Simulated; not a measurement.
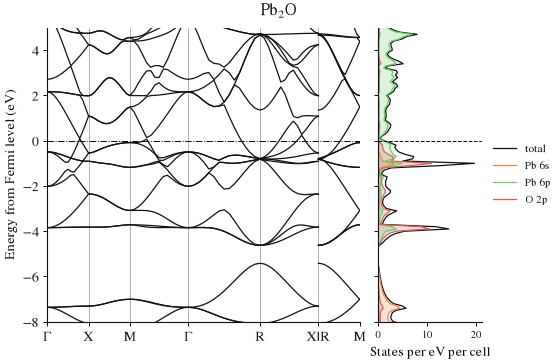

Band structure and density of states of Pb2O, space group Pn-3m (No. 224), 6 atoms in the cell. Computed with an electronic-structure code: DFT PBEsol, scalar-relativistic, plane waves, PAW, no spin polarisation, 8×8×8 k mesh. Energies are counted from the Fermi level. The partial curves are projected on Löwdin-orthogonalised atomic shells.

A metal: 2 bands cross the Fermi level along this path. The last band that the electron count would fill rises to 0.24 eV above the Fermi level between R and X, leaving holes there, and the next band dips to 0.79 eV below it at R, holding electrons: an overlap of 1.03 eV. At R the nearest levels lie 0.79 eV below and 1.35 eV above the Fermi level. The density of states at the Fermi level isn't well fixed here: it changes fast, and within 0.3 eV it runs from 0.3 to 3.7 per eV and cell.

Spin-orbit coupling is left out, which matters for Pb.

The PBEsol single point behind this (6 atoms in its input) took 99 s of wall time on one thread of Arm Neoverse V2, with a peak memory of 0.68 GiB. The host was shared, and the program was a development build.
